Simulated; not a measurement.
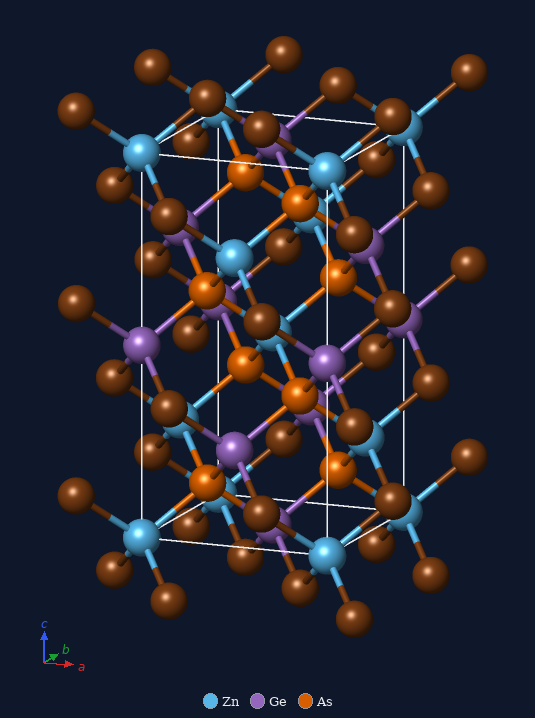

The figure gives a ball-and-stick picture of the atoms, viewed slightly off an axis. The box is the conventional unit cell; atoms on or close to its faces, edges and corners are drawn wherever they repeat. Periodic images bonded to atoms of the box are shown as well, in fainter colours.

ZnGeAs$_{2}$, space group I-42d (No. 122), a = 5.67 Å, b = 5.67 Å, c = 11.20 Å, α = 90.00°, β = 90.00°, γ = 90.00°.

The calculation used DFT r2SCAN, scalar-relativistic, plane waves, PAW, with E_cut = 500 eV, k-points about 0.20 Å⁻¹ apart, Gaussian smearing of 0.02 eV, no spin polarisation.

> Metal or not?

A semiconductor at this level, with a gap of 0.60 eV on the k-mesh (the true edges may lie between mesh points, so the gap can be somewhat smaller).

Starting structure: a structure as deposited in the Crystallography Open Database. Earlier steps of the study, as a rule a relaxation of our own, may have changed the cell and positions, so they can lie some per cent off the listed ones. An electronic-structure calculation with the program was run on it.

The run behind this (8 atoms in its input, 2 SCF iterations) took 32 s of wall time on 2 threads of Intel Xeon 6975P-C (Granite Rapids), with a peak memory of 1.4 GiB. The command was `dft run input.yaml --threads 2 --pin off --max-ram 5120MiB --backend cpu --events-out ev --progress --plain --runs-dir out`. The host was shared, and the program was a development build.
